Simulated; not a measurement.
Input

```
crystal:
  lattice:
    - [4.2853274191, 0.0, 0.0]
    - [0.0, 4.2853274191, 0.0482099335]
    - [0.0, 0.1236452865, 10.99069213]
  atoms:
    - { symbol: Sn, position: [0.5, 0.0, 0.37222911] }
    - { symbol: Sn, position: [0.0, 0.5, 0.62777089] }
    - { symbol: Se, position: [0.5, 0.0, 0.61603949] }
    - { symbol: Se, position: [0.0, 0.5, 0.38396051] }
basis:
  ecutwfc: 500
kpoints:
  mp_grid: { grid: [6, 6, 4] }
hamiltonian:
  xc: r2scan
scf:
  occupations: { method: gaussian, width: 0.05 }
output:
  forces: true
  stress: true
  eigenvalues: true
  write_density: true
  write_potential: true
  elf: true
  volumetric_format: npy
```

Run with:

```sh
dft run input.yaml --threads 1 --pin off --max-ram 2560MiB --backend cpu --events-out ev --progress --plain --runs-dir out
```

Below, planes, directions and counts refer to the conventional cell (a = 4.29 Å, b = 4.29 Å, c = 10.99 Å, α = 90.00°, β = 91.29°, γ = 90.00°).

Space group P2₁/m; a structure from a database of computed crystals, not necessarily the ambient phase; changed on purpose from its base cell (strain +0.0225 x Voigt [0, 0, 0, 1, 0, 0], atoms carried along).

All numbers below come from an electronic-structure code, DFT r2SCAN, scalar-relativistic, plane waves, PAW.

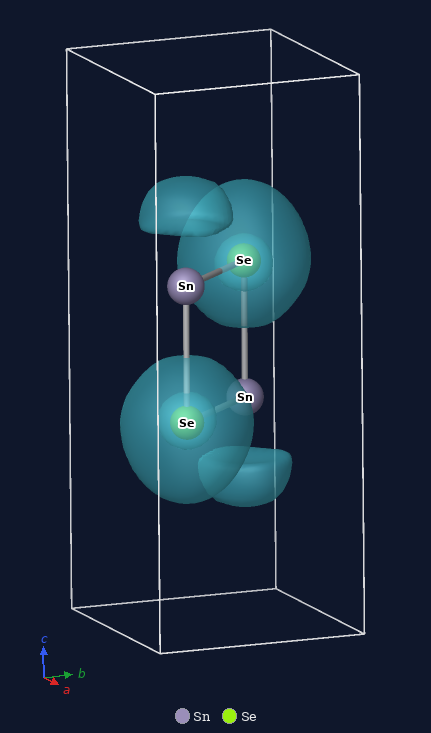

SnSe. Isosurface of the ELF at 0.65 (cyan), seen slightly off an axis. Only the valence region is drawn (cores and ρ < 0.01 e/Å³ removed). Sticks mark near contacts.

Question: What do the ELF domains correspond to?

Answer: The ELF exceeds this value in two lobes on Sn, pointing away from the bonds (lone pairs) and two regions wrapped around Se (the valence shell of each), counted in one cell of 4 atoms. Regions shared between cells count once.

Values along the shortest contacts:
Sn–Se (2.68 Å): the ELF is about 0.60 at the midpoint. Sn–Se (3.03 Å): the ELF is about 0.40 at the midpoint and 0.30 at its lowest between the atoms.

Question: Does the calculation give a band gap?

Answer: It is gapped, with a Kohn–Sham gap of 1.8 eV on the k-point mesh, an upper bound to the gap of this method.

Run time: the r2SCAN single point behind this (4 atoms in its input) took 27 s of wall time on one thread of Intel Xeon 6975P-C (Granite Rapids), with a peak memory of 1 GiB. The host was shared, so the time is rough. The program was a development build.
